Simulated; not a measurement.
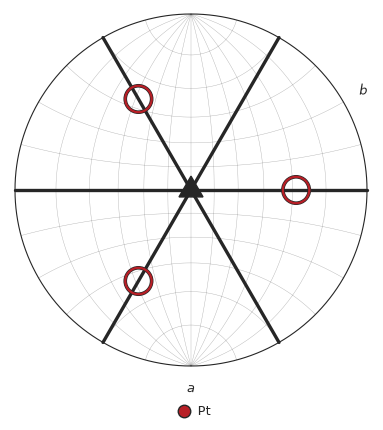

Crystal: TePt, the end point of a relaxation with DFT, r2SCAN+rVV10, plane waves, PAW. Directions from one tellurium atom at (2/3, 1/3, 0.931) to its bonded neighbours, in stereographic projection down c (filled: above the plane of the page or in it, open: below). All values are computed from the atomic coordinates in the standard setting (tolerance 0.002 Å).

Neighbours are counted up to 3.33 Å for Pt. The symmetry elements of the site are drawn in: heavy lines are mirror planes (a heavy rim: a mirror in the plane of the page); lens, triangle, square and hexagon are 2-, 3-, 4- and 6-fold axes, a lens in an open square is −4, a triangle in an open hexagon −6; thin dashed diameters join the ends of axes that lie in the page; a small open circle marks inversion.

```cif
data_structure
_symmetry_space_group_name_H-M 'P 1'
_symmetry_Int_Tables_number 1
_cell_length_a 3.9663
_cell_length_b 3.9663
_cell_length_c 20.1560
_cell_angle_alpha 90.000
_cell_angle_beta 90.000
_cell_angle_gamma 120.000
_cell_volume 274.60
loop_
_atom_site_label
_atom_site_type_symbol
_atom_site_fract_x
_atom_site_fract_y
_atom_site_fract_z
_atom_site_occupancy
Te1 Te 0.66667 0.33333 0.93112 1
Te2 Te 0.66667 0.33333 0.73555 1
Pt1 Pt 0.00000 0.00000 0.86991 1
Pt2 Pt 0.33333 0.66667 0.79676 1
Te3 Te 0.33333 0.66667 0.26445 1
Te4 Te 0.33333 0.66667 0.06888 1
Pt3 Pt 0.66667 0.33333 0.20324 1
Pt4 Pt 0.00000 0.00000 0.13009 1
Te5 Te 0.00000 0.00000 0.59778 1
Te6 Te 0.00000 0.00000 0.40222 1
Pt5 Pt 0.33333 0.66667 0.53657 1
Pt6 Pt 0.66667 0.33333 0.46343 1
```

Question: How many neighbours are there, and at what angles?

Answer: 3: 3 Pt at 2.60 Å. Angles between bonds: 99° (3×).

Question: What is the site's symmetry in the crystal?

Answer: Point group 3m (C3v), order 6: one threefold axis, three mirror planes. In R-3m (No. 166, hexagonal axes) this is Wyckoff position 6c.

The r2SCAN+rVV10 relaxation behind this (4 atoms in its input) needed 46 s on 4 threads of Intel Xeon Platinum 8559C (Emerald Rapids), with a peak memory of 1 GiB. The command was `dft run input.yaml --threads 4 --pin off --max-ram 7372MiB --backend cpu --events-out ev --progress --plain --runs-dir out`. The host was shared with other jobs. The program was a development build.
